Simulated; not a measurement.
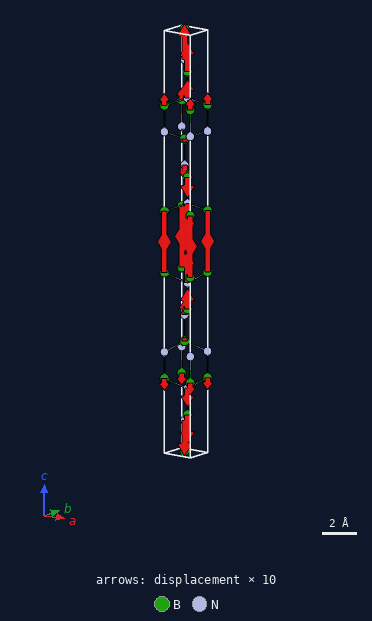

A relaxation of an interface cell of composition BN. The starting structure is drawn; red arrows show the displacements (the part carried along by the change of the cell is left out), magnified 10 times.

Style: ball-and-stick. Shown: the cell of the calculation, slightly off an axis.

Case: symmetric tilt boundary Sigma 3 (1 1 1), mirror between the next planes, shift [0, 0].

The calculation used DFT PBE, scalar-relativistic, plane waves, PAW.

Input
```yaml
crystal:
  lattice:
    - [2.5630478475, 0.0, 0.0]
    - [-1.2815239237, 2.219664547, 0.0]
    - [0.0, 0.0, 25.1126376504]
  atoms:
    - { symbol: B, position: [0.3333333333, 0.6666666667, 0.0] }
    - { symbol: "N", position: [0.3333333333, 0.6666666667, 0.0729583333] }
    - { symbol: B, position: [0.6666666667, 0.3333333333, 0.0937916667] }
    - { symbol: "N", position: [0.6666666667, 0.3333333333, 0.1562916667] }
    - { symbol: B, position: [0.0, 1.0, 0.177125] }
    - { symbol: "N", position: [0.0, 0.0, 0.239625] }
    - { symbol: B, position: [0.3333333333, 0.6666666667, 0.2604583333] }
    - { symbol: "N", position: [0.3333333333, 0.6666666667, 0.3229583333] }
    - { symbol: B, position: [0.6666666667, 0.3333333333, 0.3437916667] }
    - { symbol: "N", position: [0.6666666667, 0.3333333333, 0.4062916667] }
    - { symbol: B, position: [0.0, 1.0, 0.427125] }
    - { symbol: "N", position: [0.0, 0.0, 0.5] }
    - { symbol: "N", position: [0.3333333333, 0.6666666667, 0.9270416667] }
    - { symbol: B, position: [0.6666666667, 0.3333333333, 0.9062083333] }
    - { symbol: "N", position: [0.6666666667, 0.3333333333, 0.8437083333] }
    - { symbol: B, position: [0.0, 1.0, 0.822875] }
    - { symbol: "N", position: [0.0, 0.0, 0.760375] }
    - { symbol: B, position: [0.3333333333, 0.6666666667, 0.7395416667] }
    - { symbol: "N", position: [0.3333333333, 0.6666666667, 0.6770416667] }
    - { symbol: B, position: [0.6666666667, 0.3333333333, 0.6562083333] }
    - { symbol: "N", position: [0.6666666667, 0.3333333333, 0.5937083333] }
    - { symbol: B, position: [0.0, 1.0, 0.572875] }
basis:
  ecutwfc: 420
kpoints:
  mp_grid: { grid: [12, 12, 1] }
hamiltonian:
  xc: pbe
scf:
  occupations: { method: gaussian, width: 0.05 }
output:
  forces: true
  stress: true
  eigenvalues: true
  populations: true
relax:
  adjacent_minimum: "off"
  f_tol: 0.02
  max_steps: 60
  cell: { fix: [a, b, alpha, beta, gamma], stress_tol: 0.1 }
```

Command:
```bash
dft run input.yaml --threads 2 --pin off --max-ram 5120MiB --backend cpu --events-out ev --progress --plain --runs-dir out
```

Q: What happened in the run?

A: The largest moves relative to the cell, 0.26 Å, are those of B11 and B22. B11 goes along +c. By element the largest moves are B 0.26 Å, N 0.22 Å. Cell: a = b unchanged at 2.563 Å, c 25.113 → 23.859 Å (−5.0 %). Volume −5.0 %. Among the contacts that change: B11–N12 1.830 → 1.480 Å, B1–N13 1.832 → 1.523 Å, B16–N17 1.570 → 1.554 Å, N10–B11 1.570 → 1.584 Å. New near contacts form: B11–N12 (1.83 → 1.48 Å), N12–B22 (1.83 → 1.48 Å). Over 6 accepted moves (8 points after the start) the energy falls by 2.550 eV per cell of the calculation. Largest force component: 2.1 eV/Å at the start, 0.0041 eV/Å at the end. Pressure: −13.12 GPa at the start and −1.87 GPa at the end. At 2 points the geometry stayed and the basis and grid were re-selected for the new cell (energy shift of 27.6 meV per cell of the calculation at most each time).

Cost: the PBE cell relaxation behind this (22 atoms in its input) took 2 min of wall time on 2 threads of Arm Neoverse V1, with a peak memory of 0.5 GiB. The host was shared with other jobs. The program was a development build.
